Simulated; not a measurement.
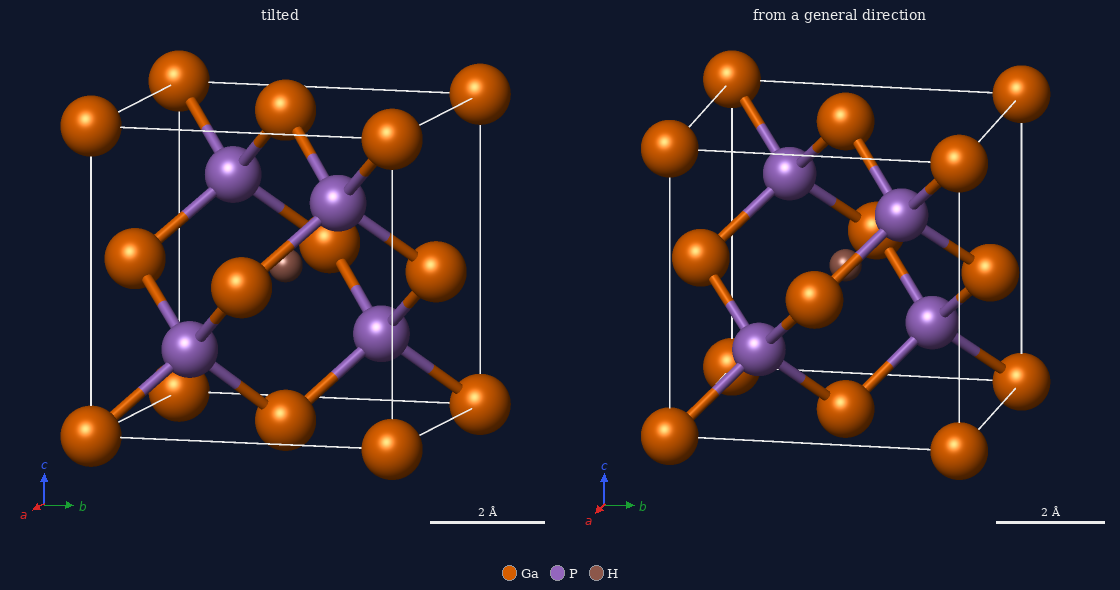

Drawn in the ball-and-stick manner and seen slightly off an axis and from a general direction. The lines enclose the supercell; boundary atoms appear with their images. The host is GaP, in a cell of 8 sites, and the cell carries a charge of -1.

Question: How does this supercell depart from the perfect host?

Answer: An interstitial hydrogen atom. It has no bonds drawn to it.

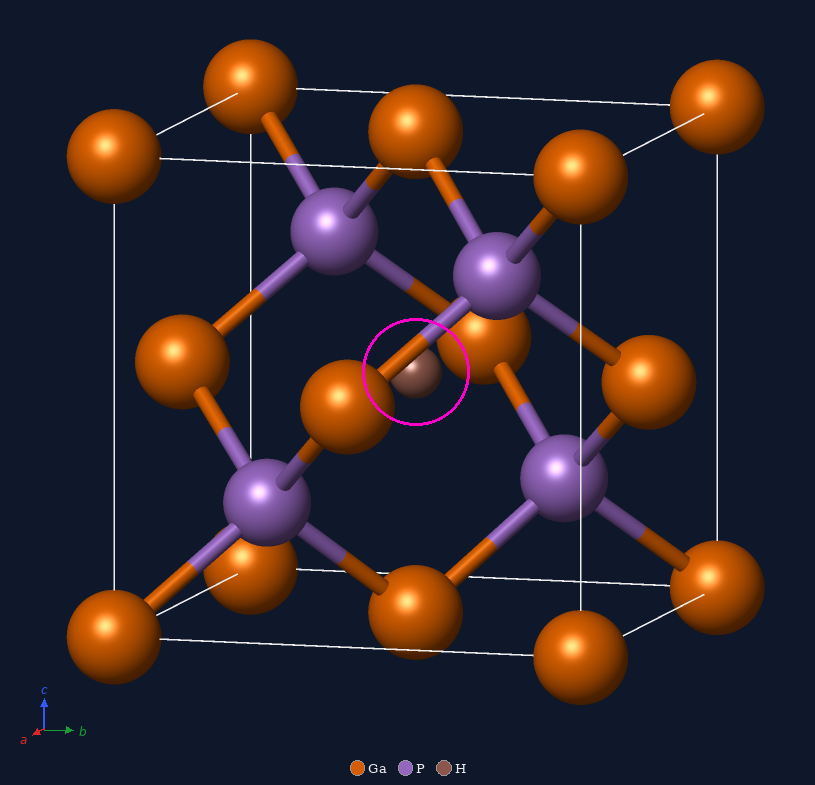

The same cell with a ring at the defect's site.

The atoms were relaxed in the host's cell with DFT PBE, scalar-relativistic, plane waves, PAW.

A run of the PBE relaxation behind this (9 atoms in its input) took 2.7 s of wall time on 4 threads of Intel Xeon at 2.6 GHz (Ice Lake), with a peak memory of 0.52 GiB. The machine was shared, and the program was a development build.
